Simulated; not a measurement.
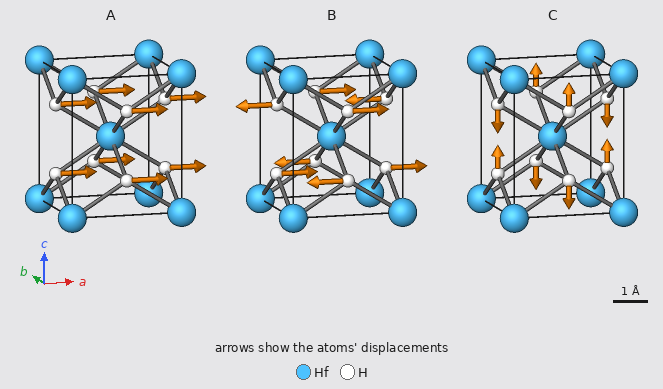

Modes of crystalline HfH2, space group I4/mmm (No. 139), at the zone centre (one member of each degenerate set). The orange arrows give the relative displacements of the atoms. Style: ball-and-stick. Shown: the conventional cell (2 times the calculation's cell), slightly off an axis. Lengths and directions refer to the drawn axes.

Method: DFT PBEsol, scalar-relativistic, plane waves, PAW.

The frequencies depend somewhat on the k-mesh and the smearing.

### Give the symmetry species and the selection rules of each.

A is E_u, infrared-active by symmetry (1081 cm⁻¹). B is E_g, Raman-active by symmetry (1254 cm⁻¹). C is B₁g, Raman-active by symmetry (1364 cm⁻¹). The crystal has a centre of inversion, so no mode is both. In a metal the free carriers screen the infrared response.

Time and hardware: a run of the PBEsol phonon calculation behind this took 64 s of wall time on one thread of Intel Xeon 6975P-C (Granite Rapids), with a peak memory of 1.2 GiB. The host was shared, so the time is rough. The program was a development build.
